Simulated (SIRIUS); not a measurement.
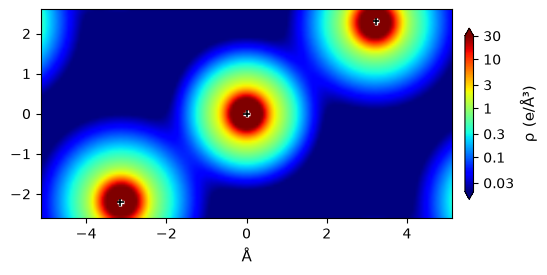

The electron density on a plane through atoms (crosses mark nuclei in the plane).

Method: SIRIUS 7.12.0, Kohn-Sham DFT of a periodic cell, PBE, all-electron FP-LAPW.

Candidates:
A. TaN, a = 2.88 Å, b = 2.94 Å, c = 2.94 Å, α = 120.00°, β = 90.00°, γ = 90.00°. Space group P1; not relaxed (largest force 1.3 eV/Å).
B. Y, a = 3.65 Å, b = 3.65 Å, c = 5.73 Å, α = 90.00°, β = 90.00°, γ = 120.00°. Space group P6₃/mmc.
C. CsI, a = 9.57 Å, b = 5.52 Å, c = 5.52 Å, α = 90.00°, β = 125.26°, γ = 90.00°. Space group Cm; a cell that goes back to a database of computed crystals (as listed there, or changed since), not necessarily the ambient phase.

Question: Which candidate gave the map?

Answer: Candidate C: CsI on the (010) plane of the conventional cell, which holds Cs and I. Cs–I (3.85 Å): the density is about 0.07 e/Å³ at the midpoint. Cs–I (3.96 Å): ρ is about 0.06 e/Å³ halfway.

Timing: 3 timed runs behind this (PBE single point; inputs of 2 atoms) took 50 s to 14 min of wall time each, on one thread of Arm Neoverse V1 or Arm Neoverse V2. The hosts were shared with other jobs.
